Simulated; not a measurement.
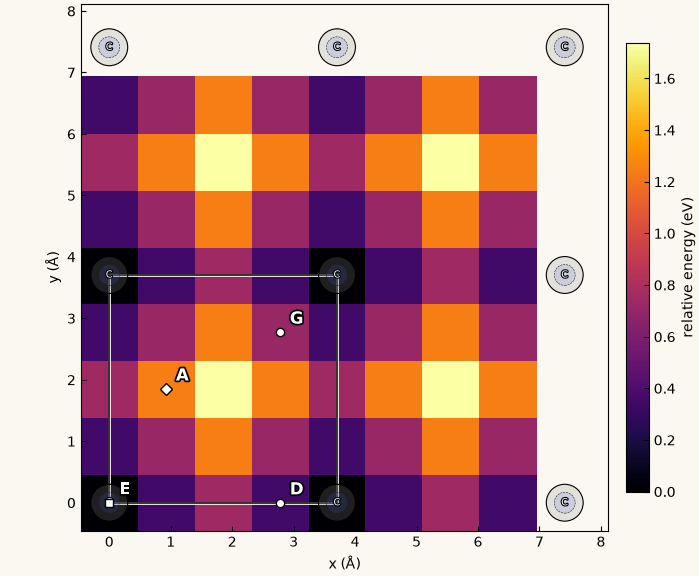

Si on a Li₂CN₂(001) slab cut from the I4/mmm phase (6 atoms of substrate and one adsorbate in a 1 × 1 cell). One Si atom a 1 × 1 cell is placed over a mesh of places on the rigid (0 0 1) surface, and only its height is relaxed. Places are given modulo a cell vector. The map is drawn in real space over the plane of the surface. The grid has 4 × 4 points. All energies are given in eV relative to the lowest grid point. With one adsorbate in each 1 × 1 cell, its nearest image is 3.7 Å away, so neighbouring adsorbates interact. All numbers below come from DFT PBE, scalar-relativistic, plane waves, PAW.

The picture shows one coloured cell a grid point, labelled circles for the atoms of the top layer and small ones for the second layer, the outline of one cell of the 2 × 2 shown, lettered points.

> Rank the lettered points by energy, lowest first.

E (0.00 eV), D (0.35 eV), G (0.71 eV), A (1.25 eV).
